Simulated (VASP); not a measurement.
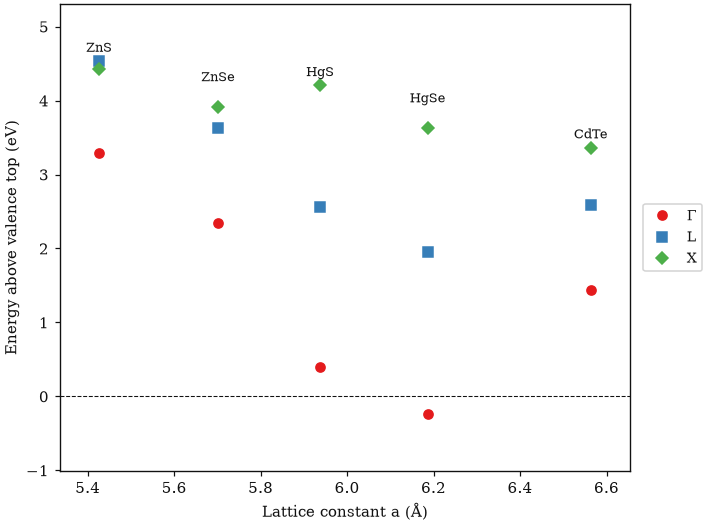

Lowest conduction level at each named k point, counted from the valence-band top at Γ, for five zincblende crystals against the lattice constant, each in the cell that this method relaxed. A negative value at Γ means that the s-like level, then filled, lies under the p-like triplet: the bands are inverted and there is no gap. All by VASP with HSE06, without spin-orbit coupling, no moments; potentials: VASP PAW PBE potentials, release 64 (Zn, S) (ZnS); VASP PAW PBE potentials, release 64 (Zn, Se) (ZnSe); VASP PAW PBE potentials, release 64 (Hg, S) (HgS); VASP PAW PBE potentials, release 64 (Hg, Se) (HgSe); VASP PAW PBE potentials, release 64 (Cd, Te) (CdTe).

> Does the value at Γ follow the lattice constant?

Loosely: it tends to fall by about 2.1 eV per Å (correlation −0.63). That rests on ZnS alone: without it the correlation is −0.27. More than one element changes from compound to compound, so size isn't the only cause. The lowest value is −0.24 eV (HgSe) and the highest 3.29 eV (ZnS).

> With the valence top at Γ, which of these have their lowest conduction level there too?

ZnS, ZnSe, HgS and CdTe (direct among these points). HgSe is inverted, with no gap.

| compound | a (Å) | k mesh | Γ (eV) | L (eV) | X (eV) |
| --- | --- | --- | --- | --- | --- |
| ZnS | 5.426 | 6×6×6 | 3.29 | 4.54 | 4.42 |
| ZnSe | 5.702 | 6×6×6 | 2.34 | 3.63 | 3.91 |
| HgS | 5.937 | 4×4×4 | 0.40 | 2.56 | 4.21 |
| HgSe | 6.186 | 6×6×6 | −0.24 | 1.95 | 3.62 |
| CdTe | 6.564 | 6×6×6 | 1.44 | 2.58 | 3.37 |

The PAW data sets were made with another functional. Spin-orbit coupling is left out, which matters for Hg, Te and Se. ZnS, ZnSe, HgSe and CdTe: the cell was derived from a database entry in an earlier step, so it needn't be the measured one. ZnS and ZnSe: the relaxation stopped at its first step, so nothing moved. ZnS and ZnSe: the k mesh is thin for exact exchange. HgS: the k mesh is coarse, so the values aren't converged, least of all with exact exchange. The usual form of HgS is cinnabar.

Timing: 5 timed runs behind this (HSE06 cell relaxation; inputs of 2 atoms) took 1.7 to 20 min of wall time each (median 4.6 min), on 1 to 4 MPI ranks of various AMD EPYC and Intel Xeon processors. Launch command of the longest: `mpirun -np 4 vasp_std > vasp.out`. The hosts were shared with other jobs.
